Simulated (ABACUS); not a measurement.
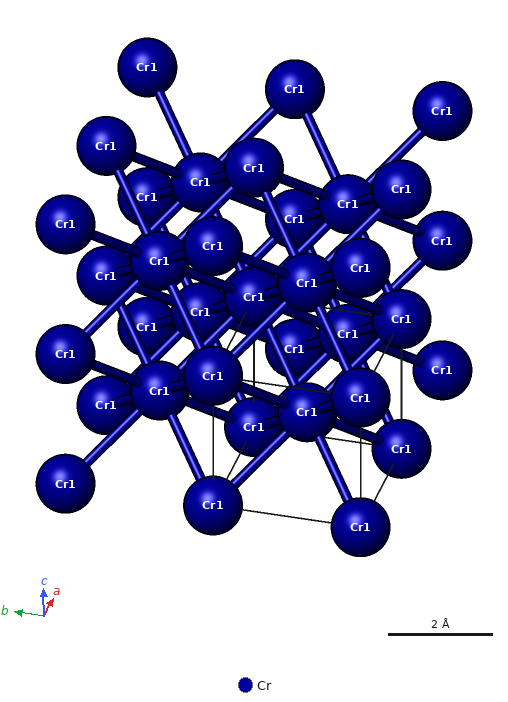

Fig. 1: The structure (ball-and-stick view of the cell 2 times as large as that of the calculation, set on its symmetry axes, repeated 2 × 2 × 2, seen at an oblique angle; atoms are numbered from 1 in the order of the input). Near neighbours in the crystal (not all of them lie inside the picture): Cr has 8 Cr at 2.57 Å.

## Electronic-structure run, with input and output: Cr

System: Cr (Im-3m, 1 atom in the cell).
Method: Kohn-Sham DFT of a periodic cell, LDA, PseudoDojo NC SR 0.4.1 LDA standard, spin-polarised (ABACUS 3.10.1).

The structure derives from a Materials Project entry. It belongs to a series of runs on one base structure; here: bands on the converged density.

## Input
```
INPUT_PARAMETERS
suffix              Cr
calculation         nscf
basis_type          lcao
pseudo_dir          ./
orbital_dir         ./
symmetry            -1
dft_functional      pz
ecutwfc             100.0
pseudo_rcut         10
nspin               2
nbands              19
ks_solver           genelpa
smearing_method     fd
smearing_sigma      0.00367493
scf_thr             1e-07
scf_nmax            100
mixing_type         broyden
mixing_beta         0.4
init_chg            file
out_band            1
```

## File STRU
```
ATOMIC_SPECIES
Cr 51.9961 Cr.upf

NUMERICAL_ORBITAL
Cr_confined-atom_7au_3s2p2d1f.orb

LATTICE_CONSTANT
1.8897261246

LATTICE_VECTORS
2.5711422600 0.0000000000 0.0000000000
-0.8570474198 2.4240961700 0.0000000000
-0.8570474198 -1.2120480846 2.0993288647

ATOMIC_POSITIONS
Direct

Cr
0.0
1
0.0000000000 0.0000000000 0.0000000000 1 1 1 mag 3
```

## File KPT
```
K_POINTS
8
Line
0.00000000 0.00000000 0.00000000 10 // G
0.50000000 -0.50000000 0.50000000 10 // H
0.00000000 0.00000000 0.50000000 10 // N
0.00000000 0.00000000 0.00000000 10 // G
0.25000000 0.25000000 0.25000000 10 // P
0.50000000 -0.50000000 0.50000000 1 // H
0.25000000 0.25000000 0.25000000 10 // P
0.00000000 0.00000000 0.50000000 1 // N
```

Command:
```bash
OMP_NUM_THREADS=1 mpirun -np 4 abacus > log
```

## Log
```
ABACUS v3.10.1

               Atomic-orbital Based Ab-initio Computation at UStc

 ------------------------------------------------------------------------------------

 READING GENERAL INFORMATION
                           global_out_dir = OUT.Cr/
                           global_in_card = INPUT
                               pseudo_dir = ./
                              orbital_dir = ./
                                    DSIZE = 4
                                    GSIZE = 1

 READING UNITCELL INFORMATION
                                    ntype = 1
                  lattice constant (Bohr) = 1.88973
              lattice constant (Angstrom) = 1

 READING ATOM TYPE 1
                               atom label = Cr
                      L=0, number of zeta = 3
                      L=1, number of zeta = 2
                      L=2, number of zeta = 2
                      L=3, number of zeta = 1
             number of atom for this type = 1
               magnetization of element 1 = 3

                        TOTAL ATOM NUMBER = 1
DIRECT COORDINATES
    atom                   x                   y                   z     mag                  vx                  vy                  vz
taud_Cr1            0.0000000000        0.0000000000        0.0000000000  3.0000        0.0000000000        0.0000000000        0.0000000000

                          Volume (Bohr^3) = 88.2984
                             Volume (A^3) = 13.0845

 Lattice vectors: (Cartesian coordinate: in unit of a_0)
             +2.57114                  +0                  +0
            -0.857047             +2.4241                  +0
            -0.857047            -1.21205            +2.09933
 Reciprocal vectors: (Cartesian coordinate: in unit of 2 pi/a_0)
            +0.388932           +0.137508           +0.238171
                   -0           +0.412525           +0.238171
                   +0                  -0           +0.476343
 The esolver type has been set to : ksdft_lcao

                PAO radial cut off (Bohr) = 10

 Read in pseudopotential file is Cr.upf
                     pseudopotential type = NC
          exchange-correlation functional = SLAPWNOGXNOGC
                 nonlocal core correction = 1
                        valence electrons = 14
                                     lmax = 2
                           number of zeta = 4
                     number of projectors = 6
                           L of projector = 0
                           L of projector = 0
                           L of projector = 1
                           L of projector = 1
                           L of projector = 2
                           L of projector = 2
 XC functional updated to : pz
          exchange-correlation functional = PZ
     initial pseudo atomic orbital number = 10
 The readin total magnetization is 3

 SETUP THE ELECTRONS NUMBER
            electron number of element Cr = 14
      total electron number of element Cr = 14
            AUTOSET number of electrons:  = 14
                           occupied bands = 7
                                   NLOCAL = 26
                                   NBANDS = 19
                                   NBANDS = 19
                                   NLOCAL = 26

%%%%%%%%%%%%%%%%%%%%%%%%%%%%%%%%%%%%%%%%%%%%%%%%%%%%%%%%%%%%%%%%%%%%%%%%%%%%%%%%%%%%%%%%%%%%%%%%%%%%%%%%%%
 Warning: the number of valence electrons in pseudopotential > 6 for Cr: [Ar] 3d5 4s1
 Pseudopotentials with additional electrons can yield (more) accurate outcomes, but may be less efficient.
 If you're confident that your chosen pseudopotential is appropriate, you can safely ignore this warning.
%%%%%%%%%%%%%%%%%%%%%%%%%%%%%%%%%%%%%%%%%%%%%%%%%%%%%%%%%%%%%%%%%%%%%%%%%%%%%%%%%%%%%%%%%%%%%%%%%%%%%%%%%%

 SETUP THE PLANE WAVE BASIS
 energy cutoff for charge/potential (unit:Ry) = 400
            fft grid for charge/potential = [ 32, 32, 32 ]
                        fft grid division = [ 4, 4, 4 ]
        big fft grid for charge/potential = [ 8, 8, 8 ]
                                     nbxx = 128
                                     nrxx = 8192

 SETUP PLANE WAVES FOR CHARGE/POTENTIAL
                    number of plane waves = 11993
                         number of sticks = 709

 PARALLEL PW FOR CHARGE/POTENTIAL
     PROC   COLUMNS(POT)             PW
        1            178           3001
        2            177           2997
        3            177           2997
        4            177           2998
 --------------- sum -------------------
        4            709          11993
                            number of |g| = 196
                                  max |g| = 36.0775
                                  min |g| = 0

----------- Double Check Mixing Parameters Begin ------------
mixing_type: broyden
mixing_beta: 0.4
mixing_gg0: 1
mixing_gg0_min: 0.1
mixing_beta_mag: 1.6
mixing_gg0_mag: 0
mixing_ndim: 8
----------- Double Check Mixing Parameters End ------------

 SETUP K-POINTS
                                    nspin = 2
                                   nkstot = 62
K-POINTS DIRECT COORDINATES
 KPOINTS    DIRECT_X    DIRECT_Y    DIRECT_Z  WEIGHT
       1  0.00000000  0.00000000  0.00000000  1.0000
       2  0.05000000 -0.05000000  0.05000000  1.0000
       3  0.10000000 -0.10000000  0.10000000  1.0000
       4  0.15000000 -0.15000000  0.15000000  1.0000
       5  0.20000000 -0.20000000  0.20000000  1.0000
       6  0.25000000 -0.25000000  0.25000000  1.0000
       7  0.30000000 -0.30000000  0.30000000  1.0000
       8  0.35000000 -0.35000000  0.35000000  1.0000
       9  0.40000000 -0.40000000  0.40000000  1.0000
      10  0.45000000 -0.45000000  0.45000000  1.0000
      11  0.50000000 -0.50000000  0.50000000  1.0000
      12  0.45000000 -0.45000000  0.50000000  1.0000
      13  0.40000000 -0.40000000  0.50000000  1.0000
      14  0.35000000 -0.35000000  0.50000000  1.0000
      15  0.30000000 -0.30000000  0.50000000  1.0000
      16  0.25000000 -0.25000000  0.50000000  1.0000
      17  0.20000000 -0.20000000  0.50000000  1.0000
      18  0.15000000 -0.15000000  0.50000000  1.0000
      19  0.10000000 -0.10000000  0.50000000  1.0000
      20  0.05000000 -0.05000000  0.50000000  1.0000
      21  0.00000000  0.00000000  0.50000000  1.0000
      22  0.00000000  0.00000000  0.45000000  1.0000
      23  0.00000000  0.00000000  0.40000000  1.0000
      24  0.00000000  0.00000000  0.35000000  1.0000
      25  0.00000000  0.00000000  0.30000000  1.0000
      26  0.00000000  0.00000000  0.25000000  1.0000
      27  0.00000000  0.00000000  0.20000000  1.0000
      28  0.00000000  0.00000000  0.15000000  1.0000
      29  0.00000000  0.00000000  0.10000000  1.0000
      30  0.00000000  0.00000000  0.05000000  1.0000
[... 32 further k points ...]

           k-point number in this process = 62
       minimum distributed K point number = 62
                             nks(nspin=2) = 124
                          nkstot(nspin=2) = 124

[... K-POINTS CARTESIAN COORDINATES: 124 rows ...]

[... K-POINTS DIRECT COORDINATES: 124 rows ...]

 SETUP PLANE WAVES FOR WAVE FUNCTIONS
     energy cutoff for wavefunc (unit:Ry) = 100
              fft grid for wave functions = [ 32, 32, 32 ]
                    number of plane waves = 2093
                         number of sticks = 219

 PARALLEL PW FOR WAVE FUNCTIONS
     PROC   COLUMNS(POT)             PW
        1             55            523
        2             55            523
        3             54            522
        4             55            525
 --------------- sum -------------------
        4            219           2093

 SET NONLOCAL PSEUDOPOTENTIAL PROJECTORS
 max number of nonlocal projetors among all species is 6

 -------------------------------------------
 NONSELF-CONSISTENT
 -------------------------------------------

 SETUP SEARCHING RADIUS FOR PROGRAM TO SEARCH ADJACENT ATOMS
                  longest orb rcut (Bohr) = 7
   longest nonlocal projector rcut (Bohr) = 1.74
                     search radius (Bohr) = 17.5
              searching radius is (Bohr)) = 17.5
         searching radius unit is (Bohr)) = 1.89
                         PeriodicBoundary = 1
                        Radius(unit:lat0) = 9.25
                                   glayer = [ 6, 6, 6 ]
                             glayer_minus = [ 5, 5, 5 ]

Find the coordinate range of the input atom(unit:lat0).
                                  min_tau = [ -21.4, -18.2, -10.5 ]
                                  max_tau = [ 21.4, 18.2, 10.5 ]
                                BoxNumber = [ 11, 11, 11 ]

 SETUP EXTENDED REAL SPACE GRID FOR GRID INTEGRATION
                          real space grid = [ 32, 32, 32 ]
                 big cell numbers in grid = [ 8, 8, 8 ]
             meshcell numbers in big cell = [ 4, 4, 4 ]
                        extended fft grid = [ 15, 15, 15 ]
                dimension of extened grid = [ 39, 39, 39 ]
                            UnitCellTotal = 125
              Atom number in sub-FFT-grid = 1
    Local orbitals number in sub-FFT-grid = 26
                                ParaV.nnr = 25181
                                 init_chg = file
 try to read charge from file
 Read in the charge density: OUT.Cr//Cr-CHARGE-DENSITY.restart

 LCAO ALGORITHM --------------- ION=   1  ELEC=   1--------------------------------
[... levels at 124 k points of this process ...]

          total magnetism (Bohr mag/cell) = 2.40225e-07
       absolute magnetism (Bohr mag/cell) = 2.57580e-07
                        nelec for spin up = 7.00000
                      nelec for spin down = 7.00000

 Density error is 0.00000000000
----------------------------------------------------------
     Energy           Rydberg                 eV
----------------------------------------------------------
 E_KohnSham     -177.8867875255      -2420.2739092622
 E_KS(sigma->0) -177.8864666784      -2420.2695439128
 E_Harris       -177.8867875255      -2420.2739092622
 E_band         -13.2741622188       -180.6042423525
 E_one_elec     -62.8682196091       -855.3660097994
 E_Hartree      38.0634099994        517.8792613026
 E_xc           -25.9444282479       -352.9920555237
 E_Ewald        -127.1369079736      -1729.7863745429
 E_entropy(-TS) -0.0006416943        -0.0087306988
 E_descf        0.0000000000         0.0000000000
 E_exx          0.0000000000         0.0000000000
 E_Fermi        1.2371342832         16.8320754424
----------------------------------------------------------

 charge density convergence is achieved
 final etot is -2420.2739093 eV
 EFERMI = 16.832075442 eV

 STATE ENERGY(eV) AND OCCUPATIONS    NSPIN == 2
SPIN UP :
 1/62 kpoint (Cartesian) = 0.0000 0.0000 0.0000 (373 pws)
       1       -54.6916      0.0161290
       2       -25.9764      0.0161290
       3       -25.9764      0.0161290
       4       -25.9764      0.0161290
       5        9.23318      0.0161290
       6        15.8564      0.0161290
       7        15.8564      0.0161290
       8        15.8564      0.0161290
       9        17.5662    6.77229e-09
      10        17.5662    6.77229e-09
      11        38.3521        0.00000
      12        38.3521        0.00000
      13        38.3521        0.00000
      14        47.9932        0.00000
      15        47.9932        0.00000
      16        47.9932        0.00000
      17        48.6231        0.00000
      18        48.6231        0.00000
      19        48.6231        0.00000

 2/62 kpoint (Cartesian) = 0.019447 -0.013751 0.023817 (374 pws)
       1       -54.6852      0.0161290
       2       -25.9980      0.0161290
       3       -25.9865      0.0161290
       4       -25.9865      0.0161290
       5        9.43118      0.0161290
       6        15.8487      0.0161290
       7        15.8487      0.0161290
       8        15.9206      0.0161290
       9        17.4393    8.57337e-08
      10        17.6111    2.76150e-09
      11        37.8014        0.00000
      12        38.4137        0.00000
      13        38.4137        0.00000
      14        45.4197        0.00000
      15        45.8318        0.00000
      16        45.8318        0.00000
      17        48.5983        0.00000
      18        51.1978        0.00000
      19        51.1978        0.00000

 3/62 kpoint (Cartesian) = 0.038893 -0.027502 0.047634 (369 pws)
       1       -54.6670      0.0161290
       2       -26.0576      0.0161290
       3       -26.0161      0.0161290
       4       -26.0161      0.0161290
       5        10.0046      0.0161290
       6        15.8429      0.0161290
       7        15.8429      0.0161290
       8        16.1087      0.0161290
       9        17.0741    0.000126540
      10        17.7382    2.17358e-10
      11        36.5523        0.00000
      12        38.2508        0.00000
      13        38.2508        0.00000
      14        41.6961        0.00000
      15        44.3783        0.00000
      16        44.3783        0.00000
      17        48.5398        0.00000
      18        54.1909        0.00000
      19        54.1909        0.00000

 4/62 kpoint (Cartesian) = 0.058340 -0.041252 0.071451 (372 pws)
       1       -54.6394      0.0161290
       2       -26.1410      0.0161290
       3       -26.0629      0.0161290
       4       -26.0629      0.0161290
       5        10.8856      0.0161290
       6        15.8821      0.0161290
       7        15.8821      0.0161290
       8        16.4063      0.0161258
       9        16.5157      0.0161003
      10        17.9299    4.69720e-12
      11        35.2471        0.00000
      12        37.1677        0.00000
      13        37.1677        0.00000
      14        38.7377        0.00000
      15        44.6373        0.00000
      16        44.6373        0.00000
      17        48.4929        0.00000
      18        57.2506        0.00000
      19        57.2506        0.00000

 5/62 kpoint (Cartesian) = 0.077786 -0.055003 0.095269 (362 pws)
       1       -54.6058      0.0161290
       2       -26.2302      0.0161290
       3       -26.1230      0.0161290
       4       -26.1230      0.0161290
       5        11.9383      0.0161290
       6        15.8328      0.0161290
       7        16.0170      0.0161290
       8        16.0170      0.0161290
       9        16.7898      0.0112814
      10        18.1970    2.24845e-14
      11        34.2078        0.00000
      12        35.3455        0.00000
      13        35.3455        0.00000
      14        36.5938        0.00000
      15        46.4069        0.00000
      16        46.4069        0.00000
      17        48.5218        0.00000
      18        57.7750        0.00000
      19        60.4526        0.00000

 6/62 kpoint (Cartesian) = 0.097233 -0.068754 0.11909 (368 pws)
       1       -54.5701      0.0161290
       2       -26.3086      0.0161290
       3       -26.1909      0.0161290
       4       -26.1909      0.0161290
       5        12.9123      0.0161290
       6        15.1044      0.0161290
       7        16.2890      0.0161287
       8        16.2890      0.0161287
       9        17.2267    6.02239e-06
      10        18.6712    1.71089e-18
      11        33.2935        0.00000
      12        33.2935        0.00000
      13        33.4830        0.00000
      14        35.1610        0.00000
      15        48.6880        0.00000
      16        49.1763        0.00000
      17        49.1763        0.00000
      18        52.3883        0.00000
      19        61.4416        0.00000

[... levels at 118 further k points ...]

 --------------------------------------------
 !FINAL_ETOT_IS -2420.273909262170 eV
 --------------------------------------------

 Output bands in file: OUT.Cr/BANDS_1.dat

 Output bands in file: OUT.Cr/BANDS_2.dat
```

## Standard output
```
ABACUS v3.10.1

               Atomic-orbital Based Ab-initio Computation at UStc

 dft_functional readin is: pz
 dft_functional in pseudopot file is: SLAPWNOGXNOGC
 Please make sure this is what you need

%%%%%%%%%%%%%%%%%%%%%%%%%%%%%%%%%%%%%%%%%%%%%%%%%%%%%%%%%%%%%%%%%%%%%%%%%%%%%%%%%%%%%%%%%%%%%%%%%%%%%%%%%
 Warning: the number of valence electrons in pseudopotential > 6 for Cr: [Ar] 3d5 4s1
 Pseudopotentials with additional electrons can yield (more) accurate outcomes, but may be less efficient.
 If you're confident that your chosen pseudopotential is appropriate, you can safely ignore this warning.
%%%%%%%%%%%%%%%%%%%%%%%%%%%%%%%%%%%%%%%%%%%%%%%%%%%%%%%%%%%%%%%%%%%%%%%%%%%%%%%%%%%%%%%%%%%%%%%%%%%%%%%%%

 UNIFORM GRID DIM        : 32 * 32 * 32
 UNIFORM GRID DIM(BIG)   : 8 * 8 * 8
 ---------------------------------------------------------
 ---------------------------------------------------------
 SPIN    KPOINTS         PROCESSORS  THREADS     NBASE
 2       124             4           4           26
 ---------------------------------------------------------
 Use Systematically Improvable Atomic bases
 ---------------------------------------------------------
 ELEMENT ORBITALS        NBASE       NATOM       XC
 Cr      3s2p2d1f-7au    26          1
 ---------------------------------------------------------
 Initial plane wave basis and FFT box
 ---------------------------------------------------------
 -------------------------------------------
 NONSELF-CONSISTENT :
 -------------------------------------------
 START CHARGE      : file
 ITER      TMAG       AMAG        ETOT/eV          EDIFF/eV         DRHO     TIME/s
 GE1      2.40e-07   2.58e-07  -2.42027391e+03   0.00000000e+00   0.0000e+00   0.65
```

## Key numbers

| quantity | value |
| --- | --- |
| outcome | converged |
| space group (tolerance 0.01 Å) | Im-3m (229) |
| electrons treated | 14 |
| Fermi energy of the self-consistent step | 16.613 eV |
| net moment of the cell | 0.00 μB |
| integrated absolute moment | 0.00 μB |
| hardware | 4 threads of Intel Xeon (Sapphire Rapids), 16 GiB of memory available, shared host |
| wall time | 1.1 s (CPU time 3.8 s) |
| peak memory | 0.36 GiB |

## Remarks

Points of doubt noted for this run: home made orbitals.
